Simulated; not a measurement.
## Ta₂N: single-point calculation (part 2 of 2)

Ta₂N (P-3m1, 54 atoms in the cell); DFT PBE, scalar-relativistic, plane waves, PAW, no spin polarisation; cutoff 420 eV, 3×3×1 k-mesh, Gaussian smearing of 0.05 eV. The structure derives from a Materials Project entry.

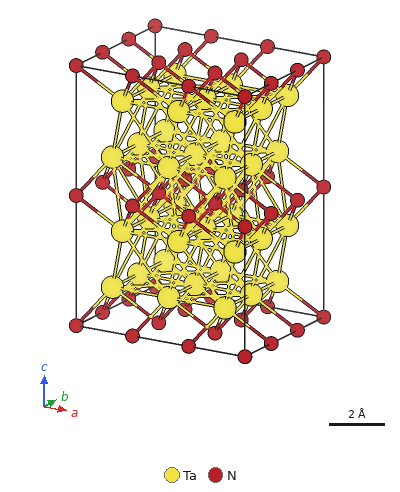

**Figure 1.** The input geometry (ball-and-stick view of the cell of the calculation, seen slightly off an axis). An atom can appear more than once, as a periodic image.

## The program's output, continued
```
--- Forces (eV/Å), atoms counted from 1 ---
  atom   1  Ta     0.00000000     0.00000000    -0.10184042
  atom   2  Ta     0.00000000     0.00000000    -0.10184042
  atom   3  Ta     0.00000000     0.00000000    -0.10184042
  atom   4  Ta     0.00000000     0.00000000    -0.10184042
  atom   5  Ta     0.00000000     0.00000000    -0.10184042
  atom   6  Ta     0.00000000     0.00000000    -0.10184042
  atom   7  Ta     0.00000000     0.00000000    -0.10184042
  atom   8  Ta     0.00000000     0.00000000    -0.10184042
  atom   9  Ta     0.00000000     0.00000000    -0.10184042
  atom  10  Ta     0.00000000     0.00000000    -0.10184042
  atom  11  Ta     0.00000000     0.00000000    -0.10184042
  atom  12  Ta     0.00000000     0.00000000    -0.10184042
  atom  13  Ta     0.00000000     0.00000000    -0.10184042
  atom  14  Ta     0.00000000     0.00000000    -0.10184042
  atom  15  Ta     0.00000000     0.00000000    -0.10184042
  atom  16  Ta     0.00000000     0.00000000    -0.10184042
  atom  17  Ta     0.00000000     0.00000000    -0.10184042
  atom  18  Ta     0.00000000     0.00000000    -0.10184042
  atom  19  Ta    -0.00000000    -0.00000000     0.10184042
  atom  20  Ta    -0.00000000    -0.00000000     0.10184042
  atom  21  Ta    -0.00000000    -0.00000000     0.10184042
  atom  22  Ta    -0.00000000    -0.00000000     0.10184042
  atom  23  Ta    -0.00000000    -0.00000000     0.10184042
  atom  24  Ta    -0.00000000    -0.00000000     0.10184042
  atom  25  Ta    -0.00000000    -0.00000000     0.10184042
  atom  26  Ta    -0.00000000    -0.00000000     0.10184042
  atom  27  Ta    -0.00000000    -0.00000000     0.10184042
  atom  28  Ta    -0.00000000    -0.00000000     0.10184042
  atom  29  Ta    -0.00000000    -0.00000000     0.10184042
  atom  30  Ta    -0.00000000    -0.00000000     0.10184042
  atom  31  Ta    -0.00000000    -0.00000000     0.10184042
  atom  32  Ta    -0.00000000    -0.00000000     0.10184042
  atom  33  Ta    -0.00000000    -0.00000000     0.10184042
  atom  34  Ta    -0.00000000    -0.00000000     0.10184042
  atom  35  Ta    -0.00000000    -0.00000000     0.10184042
  atom  36  Ta    -0.00000000    -0.00000000     0.10184042
  atom  37  N     -0.00000000    -0.00000000     0.00000000
  atom  38  N      0.00000000     0.00000000    -0.00000000
  atom  39  N      0.00000000    -0.00000000     0.00000000
  atom  40  N      0.00000000    -0.00000000     0.00000000
  atom  41  N      0.00000000    -0.00000000     0.00000000
  atom  42  N     -0.00000000     0.00000000     0.00000000
  atom  43  N      0.00000000     0.00000000     0.00000000
  atom  44  N     -0.00000000     0.00000000     0.00000000
  atom  45  N      0.00000000     0.00000000     0.00000000
  atom  46  N      0.00000000    -0.00000000     0.00000000
  atom  47  N     -0.00000000     0.00000000    -0.00000000
  atom  48  N     -0.00000000     0.00000000    -0.00000000
  atom  49  N      0.00000000    -0.00000000    -0.00000000
  atom  50  N      0.00000000     0.00000000     0.00000000
  atom  51  N      0.00000000    -0.00000000    -0.00000000
  atom  52  N      0.00000000    -0.00000000     0.00000000
  atom  53  N      0.00000000    -0.00000000    -0.00000000
  atom  54  N     -0.00000000     0.00000000     0.00000000
  max |Σ_I F_I| component: 2.78e-17 eV/Å
--- Band table (eV) ---
  k-point 0: bands = ["-49.0325", "-48.9971", "-48.9914", "-48.9898", "-48.9898", "-48.9898", "-48.9898", "-48.9898", "-48.9898", "-48.9693", ... 125 levels left out ..., "-15.2528", "-15.2528", "-15.2528", "-15.2528", "-15.2528", "-15.2528", "-15.2188", "-15.2188", "-15.1196", "2.1871", "2.4080", "2.8438", "2.8438", "2.8438", "2.8438", "2.8438", "2.8438", "2.8648", "2.8648", "2.8648", "2.8648", "2.8648", "2.8648", "3.0720", "3.0720", "3.1097", "3.1097", "10.5913", "11.2186",
      "11.3381", "11.3381", "11.3381", "11.3381", "11.3381", "11.3381", "11.5317", "11.5317", "11.5317", "11.5317", "11.5317", "11.5317", "11.9522", "11.9522", "11.9522", "11.9522", "12.2672", "12.2672", "12.2672", "12.2672", "12.7790", "12.7790", "12.7790", "12.7790", "12.7790", "12.7790", "12.8241", "12.8241", "12.8241", "12.8241", "12.8241", "12.8241", "13.2399", "13.2399", "13.3760", "13.3760", "13.3760", "13.3760", "13.3760", "13.3760",
      "13.3852", "13.3852", "13.4035", "13.4035", "13.5183", "13.5183", "13.5183", "13.5183", "13.5183", "13.5183", "13.5614", "13.5614", "14.6240", "15.5130", "15.5130", "15.5130", "15.5130", "15.5130", "15.5130", "16.1752", "16.1752", "16.1752", "16.1752", "16.1752", "16.1752", "16.2443", "16.2443", "16.6040", "16.6040", "16.6040", "16.6040", "16.6040", "16.6040", "16.7353", "16.8298", "16.8298", "16.8298", "16.8298", "16.8298", "16.8298",
      "16.8700", "16.8700", "16.8700", "16.8700", "16.9361", "17.1430", "17.1430", "17.6665", "17.6665", "17.6665", "17.6665", "17.7990", "17.7990", "17.7990", "17.7990", "17.7990", "17.7990", "17.8290", "17.8290", "17.8290", "17.8290", "17.8290", "17.8290", "18.4812", "18.4812", "18.9333", "19.3664", "19.3664", "19.7334", "19.7334", "19.7334", "19.7334", "19.7334", "19.7334", "19.8605", "19.8624", "19.8624", "20.1567", "20.1567", "20.1567",
      "20.1567", "20.1567", "20.1567", "20.2209", "20.2209", "20.3203", "20.3203", "20.3203", "20.3203", "20.3203", "20.3203", "20.3464", "20.3464", "20.3464", "20.3464", "20.7457", "20.7457", "20.8603", "20.8603", "20.8603", "20.8603", "21.2236", "21.2236", "21.2236", "21.2236", "21.2236", "21.2236", "21.3537", "21.4740", "21.6270", "21.6270", "21.6270", "21.6270", "21.6270", "21.6270", "21.8711", "21.8711", "21.9258", "21.9258", "21.9258",
      "21.9258", "21.9258", "21.9258", "21.9349", "21.9349", "21.9349", "21.9349", "21.9349", "21.9349", "22.0516", "22.0516"]
  k-point 1: bands = ["-49.0263", "-49.0101", "-48.9967", "-48.9967", "-48.9928", "-48.9874", "-48.9819", "-48.9781", "-48.9781", "-48.9774", ... 125 levels left out ..., "-15.2880", "-15.2880", "-15.2871", "-15.2438", "-15.2245", "-15.2236", "-15.2236", "-15.1783", "-15.1337", "2.3125", "2.4833", "2.5993", "2.6615", "2.7862", "2.7862", "2.7937", "2.7937", "2.9445", "2.9445", "2.9522", "2.9705", "2.9705", "2.9987", "3.0466", "3.0466", "3.0580", "3.0580", "10.9199", "11.1579",
      "11.1839", "11.3713", "11.3713", "11.4816", "11.4816", "11.5008", "11.5873", "11.5873", "11.6267", "11.6596", "11.6596", "11.7515", "11.7515", "11.8194", "11.9297", "11.9297", "12.2405", "12.4291", "12.4291", "12.5050", "12.5050", "12.5847", "12.6478", "12.6478", "12.7565", "12.7565", "12.7695", "12.9279", "12.9279", "12.9317", "13.0406", "13.0406", "13.0608", "13.0971", "13.1365", "13.1365", "13.1487", "13.1487", "13.1718", "13.1718",
      "13.2454", "13.2454", "13.2590", "13.2782", "13.2782", "13.3368", "13.3368", "13.4249", "13.4932", "13.5083", "13.5119", "13.5641", "15.1204", "15.3305", "15.5217", "15.5217", "15.8691", "15.9376", "15.9376", "15.9925", "15.9925", "16.0758", "16.2633", "16.2633", "16.3370", "16.5800", "16.5800", "16.5861", "16.6013", "16.6013", "16.7104", "16.7104", "16.7765", "16.7765", "16.9278", "16.9435", "16.9435", "16.9481", "16.9563", "16.9563",
      "16.9934", "17.0679", "17.0751", "17.1907", "17.1907", "17.1982", "17.1982", "17.2911", "17.2911", "17.5719", "17.5761", "17.5761", "17.6547", "17.6547", "17.6556", "17.6556", "17.7030", "17.7543", "17.7543", "17.8578", "17.8578", "17.9930", "17.9956", "18.0170", "18.1278", "18.7757", "18.8296", "18.8402", "18.8402", "18.9927", "18.9927", "19.3458", "19.3918", "19.3918", "19.5232", "19.5329", "19.5908", "19.5957", "19.7063", "19.8802",
      "19.8802", "20.2984", "20.3674", "20.3674", "20.3931", "20.4681", "20.5054", "20.5054", "20.6183", "20.6183", "20.6523", "20.6523", "20.6710", "20.7488", "20.7488", "20.8942", "20.9352", "20.9352", "20.9730", "20.9730", "21.0936", "21.2121", "21.2495", "21.2495", "21.2669", "21.2697", "21.3219", "21.3467", "21.4044", "21.4874", "21.4989", "21.4989", "21.5071", "21.6279", "21.6992", "21.6992", "21.7145", "21.7145", "21.8849", "21.8850",
      "21.9492", "21.9492", "21.9868", "22.2167", "22.2167", "22.2622", "22.2622", "22.2670", "22.2670", "22.3057", "22.3112"]
  k-point 2: bands = ["-49.0151", "-49.0151", "-49.0151", "-48.9852", "-48.9852", "-48.9852", "-48.9804", "-48.9804", "-48.9804", "-48.9796", ... 125 levels left out ..., "-15.2987", "-15.2987", "-15.2987", "-15.2540", "-15.2540", "-15.2540", "-15.1631", "-15.1631", "-15.1631", "2.5176", "2.5176", "2.5176", "2.6105", "2.6105", "2.6105", "2.9508", "2.9508", "2.9508", "2.9590", "2.9590", "2.9590", "3.0017", "3.0017", "3.0017", "3.0287", "3.0287", "3.0287", "11.2784", "11.2784",
      "11.2784", "11.3308", "11.3308", "11.3308", "11.4836", "11.4836", "11.4836", "11.5982", "11.5982", "11.5982", "11.9362", "11.9362", "11.9362", "11.9831", "11.9831", "11.9831", "12.1110", "12.1110", "12.1110", "12.4693", "12.4693", "12.4693", "12.7091", "12.7091", "12.7091", "13.0083", "13.0083", "13.0083", "13.0093", "13.0093", "13.0093", "13.0449", "13.0449", "13.0449", "13.0763", "13.0763", "13.0763", "13.0847", "13.0847", "13.0847",
      "13.1092", "13.1092", "13.1092", "13.1466", "13.1466", "13.1466", "13.3865", "13.3865", "13.3865", "13.5014", "13.5014", "13.5014", "15.3437", "15.3437", "15.3437", "15.8451", "15.8451", "15.8451", "16.1419", "16.1419", "16.1419", "16.2963", "16.2963", "16.2963", "16.3635", "16.3635", "16.3635", "16.6496", "16.6496", "16.6496", "16.7835", "16.7835", "16.7835", "16.8931", "16.8931", "16.8931", "17.0845", "17.0845", "17.0845", "17.1737",
      "17.1737", "17.1737", "17.2381", "17.2381", "17.2381", "17.2581", "17.2581", "17.2581", "17.3688", "17.3688", "17.3688", "17.4235", "17.4235", "17.4235", "17.5636", "17.5636", "17.5636", "17.8517", "17.8517", "17.8517", "17.9232", "17.9232", "17.9232", "18.2703", "18.2703", "18.2703", "18.4867", "18.4867", "18.4867", "19.1921", "19.1921", "19.1921", "19.2443", "19.2443", "19.2443", "19.3440", "19.3440", "19.3440", "19.8499", "19.8499",
      "19.8499", "19.9600", "19.9600", "19.9600", "20.3859", "20.3859", "20.3859", "20.5444", "20.5444", "20.5444", "20.6782", "20.6782", "20.6782", "21.0612", "21.0612", "21.0612", "21.1795", "21.1795", "21.1795", "21.2919", "21.2919", "21.2919", "21.3666", "21.3666", "21.3666", "21.3876", "21.3876", "21.3876", "21.4054", "21.4054", "21.4054", "21.5282", "21.5282", "21.5282", "21.6701", "21.6701", "21.6701", "21.8689", "21.8689", "21.8689",
      "22.1365", "22.1365", "22.1365", "22.2118", "22.2118", "22.2118", "22.2985", "22.2985", "22.2985", "22.4981", "22.4981"]
```

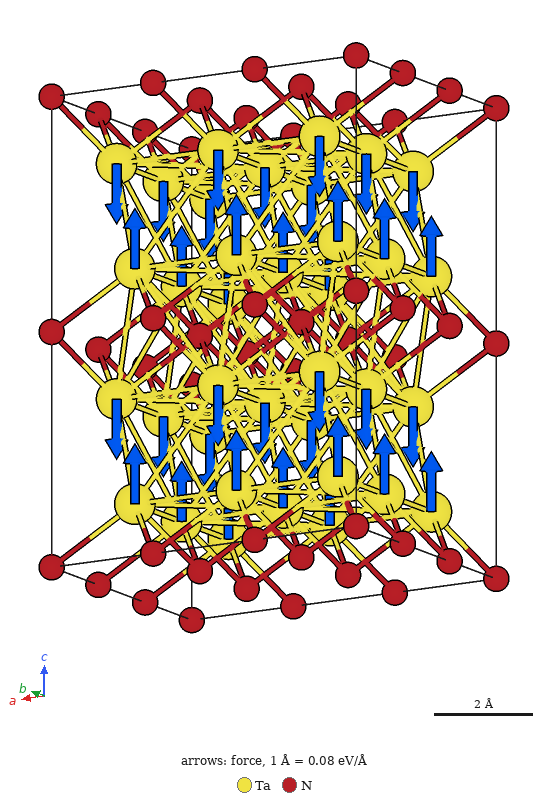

**Figure 2.** Forces on the atoms as blue arrows (ball-and-stick view of the cell of the calculation, seen at an oblique angle). The largest act on all 36 Ta atoms (0.10 eV/Å). Atoms are counted from 1 in the order of the input and aren't labelled in the picture. 

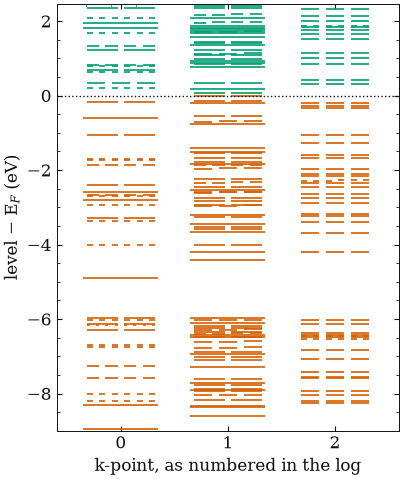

**Figure 3.** Kohn–Sham levels near the Fermi level (dotted) at the few k-points that the log prints; levels within 0.02 eV of each other stand side by side. The system is metallic on the full mesh.

## Results in brief

- outcome: converged
- space group (tolerance 0.01 Å): P-3m1 (164)
- electrons treated: 558
- free energy: −364517.0220 eV
- Fermi energy: 19.532 eV
- gap on the k-point mesh: none (metallic)
- largest force (length of the vector): 0.102 eV/Å
- hardware: 8 threads of Arm Neoverse V1, 24 GiB of memory available, shared host
- wall time: 7.6 s (CPU time 58 s)
- peak memory: 3.4 GiB

The program warns: the structure was made exactly symmetric. Spin–orbit coupling is left out, which matters for Ta. The k-point mesh may be coarse for a cell of this size, so the results may not be converged.
